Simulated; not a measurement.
**LaGa$_{17}$N$_{18}$ (cell with a defect): density, localisation and related maps**

The calculation's input:

```
crystal:
  lattice:
    - [4.8275356946, 2.7871790329, 5.2431089265]
    - [-4.8275356947, 2.7871790328, 5.2431089265]
    - [1.0e-10, -5.5743580657, 5.2431089265]
  atoms:
    - { symbol: La, position: [0.3886005034, 0.3886005034, 0.7219338368] }
    - { symbol: Ga, position: [0.3886005034, 0.7219338368, 0.3886005034] }
    - { symbol: Ga, position: [0.7219338368, 0.0552671701, 0.7219338368] }
    - { symbol: Ga, position: [0.3886005034, 0.0552671701, 0.0552671701] }
    - { symbol: Ga, position: [0.7219338368, 0.3886005034, 0.3886005034] }
    - { symbol: Ga, position: [0.0552671701, 0.7219338368, 0.7219338368] }
    - { symbol: Ga, position: [0.7219338368, 0.7219338368, 0.0552671701] }
    - { symbol: Ga, position: [0.0552671701, 0.0552671701, 0.3886005034] }
    - { symbol: Ga, position: [0.0552671701, 0.3886005034, 0.0552671701] }
    - { symbol: Ga, position: [0.444156059, 0.7774893923, 0.7774893923] }
    - { symbol: Ga, position: [0.444156059, 0.1108227256, 0.444156059] }
    - { symbol: Ga, position: [0.7774893923, 0.444156059, 0.7774893923] }
    - { symbol: Ga, position: [0.444156059, 0.444156059, 0.1108227256] }
    - { symbol: Ga, position: [0.7774893923, 0.7774893923, 0.444156059] }
    - { symbol: Ga, position: [0.1108227256, 0.1108227256, 0.7774893923] }
    - { symbol: Ga, position: [0.7774893923, 0.1108227256, 0.1108227256] }
    - { symbol: Ga, position: [0.1108227256, 0.444156059, 0.444156059] }
    - { symbol: Ga, position: [0.1108227256, 0.7774893923, 0.1108227256] }
    - { symbol: "N", position: [0.5141772744, 0.5141772744, 0.8475106077] }
    - { symbol: "N", position: [0.5141772744, 0.8475106077, 0.5141772744] }
    - { symbol: "N", position: [0.8475106077, 0.180843941, 0.8475106077] }
    - { symbol: "N", position: [0.5141772744, 0.180843941, 0.180843941] }
    - { symbol: "N", position: [0.8475106077, 0.5141772744, 0.5141772744] }
    - { symbol: "N", position: [0.180843941, 0.8475106077, 0.8475106077] }
    - { symbol: "N", position: [0.8475106077, 0.8475106077, 0.180843941] }
    - { symbol: "N", position: [0.180843941, 0.180843941, 0.5141772744] }
    - { symbol: "N", position: [0.180843941, 0.5141772744, 0.180843941] }
    - { symbol: "N", position: [0.2363994966, 0.5697328299, 0.5697328299] }
    - { symbol: "N", position: [0.2363994966, 0.9030661632, 0.2363994966] }
    - { symbol: "N", position: [0.5697328299, 0.2363994966, 0.5697328299] }
    - { symbol: "N", position: [0.2363994966, 0.2363994966, 0.9030661632] }
    - { symbol: "N", position: [0.5697328299, 0.5697328299, 0.2363994966] }
    - { symbol: "N", position: [0.9030661632, 0.9030661632, 0.5697328299] }
    - { symbol: "N", position: [0.5697328299, 0.9030661632, 0.9030661632] }
    - { symbol: "N", position: [0.9030661632, 0.2363994966, 0.2363994966] }
    - { symbol: "N", position: [0.9030661632, 0.5697328299, 0.9030661632] }
  host:
    lattice:
      - [3.2183571298, 0.0, 0.0]
      - [-1.6091785649, 2.7871790328, 0.0]
      - [0.0, 0.0, 5.2431089265]
    atoms:
      - { symbol: Ga, position: [0.6666666667, 0.3333333333, 0.4991348436] }
      - { symbol: Ga, position: [0.3333333333, 0.6666666667, 0.9991348436] }
      - { symbol: "N", position: [0.6666666667, 0.3333333333, 0.8758651564] }
      - { symbol: "N", position: [0.3333333333, 0.6666666667, 0.3758651564] }
basis:
  ecutwfc: 420
  xc_grid: 2
kpoints:
  mp_grid: { grid: [2, 2, 2], shift: [0.5, 0.5, 0.5] }
hamiltonian:
  xc: pbe
scf:
  occupations: { method: gaussian, width: 0.02 }
output:
  forces: true
  stress: false
  eigenvalues: true
  charged_corrections: { defect_position: [0.3886005, 0.3886005, 0.72193384] }
  write_density: true
  write_potential: true
  elf: true
  volumetric_format: npy
relax:
  adjacent_minimum: "off"
  f_tol: 0.03
  max_steps: 40
```

Run with:

```sh
dft run input.yaml --threads 8 --pin off --max-ram 16384MiB --backend cpu --events-out ev --progress --plain --runs-dir out
```

The fields are those of the relaxed geometry.

Computed with an electronic-structure code, DFT PBE, scalar-relativistic, plane waves, PAW.

The density is the valence pseudo-density of a PAW calculation; it isn't the true density close to the nuclei.

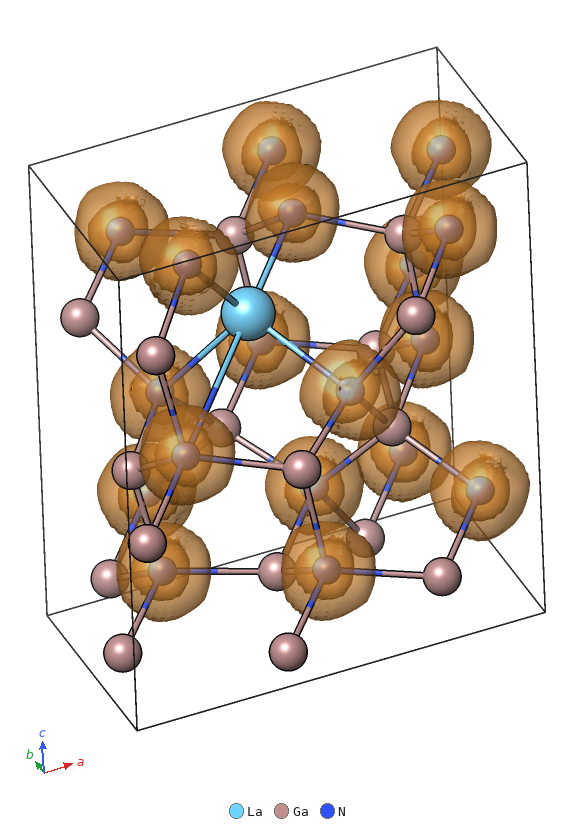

Figure 1. Isosurface of the ELF at 0.75 (orange), seen slightly off an axis. Only the valence region is drawn (cores and ρ < 0.01 e/Å³ removed). Sticks mark near contacts.

> Identify the bonds, lone pairs and shells in this picture.

The ELF exceeds this value in 18 regions wrapped around N (the valence shell of each), counted in one cell of 36 atoms. Regions shared between cells count once. Profiles from the grid: Ga–N (1.91 Å): the ELF peaks at about 0.85 in the valence shell of N, 0.6 Å from its nucleus, and is about 0.45 at the midpoint. La–N (2.28 Å): the ELF peaks at about 0.85 in the valence shell of N, 0.6 Å from its nucleus, and drops to about 0.35 between the two atoms; a closed-shell, largely ionic contact.

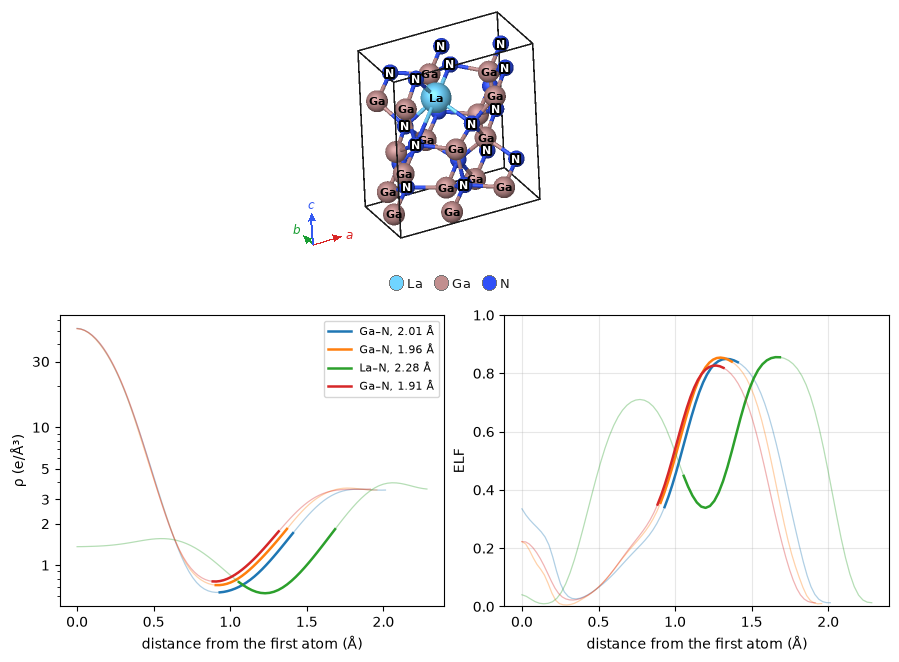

Figure 2. Valence charge density (pseudo) and ELF along straight lines between neighbouring atoms. Thin, pale parts lie inside the atomic spheres. The structure is drawn too.

> Compare the contacts.

Ga–N (2.01 Å): the density is about 0.66 e/Å³ at the midpoint; the ELF peaks at about 0.85 in the valence shell of N, 0.7 Å from its nucleus, and is about 0.45 at the midpoint.
Ga–N (1.96 Å): ρ at the midpoint is about 0.73 e/Å³; the ELF peaks at about 0.85 in the valence shell of N, 0.7 Å from its nucleus, and is about 0.45 at the midpoint.
La–N (2.28 Å): ρ at the midpoint is about 0.66 e/Å³; the ELF peaks at about 0.85 in the valence shell of N, 0.6 Å from its nucleus, and drops to about 0.35 between the two atoms: a largely ionic contact.
Ga–N (1.91 Å): ρ is about 0.78 e/Å³ halfway; the ELF peaks at about 0.85 in the valence shell of N, 0.6 Å from its nucleus, and is about 0.45 at the midpoint.

> Metal or insulator at this level of theory?

It is gapped, with a Kohn–Sham gap of 2.9 eV on the k-point mesh (the band edges may lie off the mesh, which would make the gap smaller).

Cost: the PBE relaxation behind this (36 atoms in its input) took 35 s on 8 threads of Arm Neoverse V1, with a peak memory of 1.1 GiB. The machine was shared, and the program was a development build.
